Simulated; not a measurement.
Cell and atoms:

```yaml
crystal:
  lattice:
    - [3.05343, 0.00000, 0.00000]
    - [0.00000, 3.05343, 0.00000]
    - [0.00000, 0.00000, 3.05343]
  atoms:
    - { symbol: Ru, position: [0.00000, 0.00000, 0.00000] }
    - { symbol: Ru, position: [0.50000, 0.50000, 0.50000] }
```

**Work out the structure from the coordinates.**

The element is ruthenium. The atoms follow space group Im-3m (No. 229); the Bravais lattice is body-centred cubic. Among the common structure types it is body-centred cubic (W type). The cell holds two atoms. The neighbours of Ru are eight Ru in a cubic arrangement at 2.64 Å. Some metal-metal contacts may not be counted. The bonds build a three-dimensional framework.

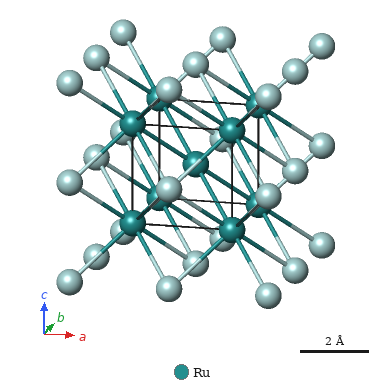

The image is a ball-and-stick drawing of a crystal, viewed slightly off an axis. The conventional unit cell is drawn as a box. Bonded atoms from the next cells complete the picture, in fainter colours.

Starting structure: a structure listed in the Materials Project, with elements exchanged, so it need not be a known form of the compound. This is the structure after a relaxation with DFT PBE, scalar-relativistic, plane waves, PAW.

Run time: the PBE cell relaxation behind this took 6.7 s of wall time on one thread of Intel Xeon 6975P-C (Granite Rapids), with a peak memory of 0.36 GiB. The command was `dft run input.yaml --threads 1 --pin off --max-ram 2560MiB --backend cpu --events-out ev --progress --plain --runs-dir out`. The host was shared with other jobs. The program was a development build.
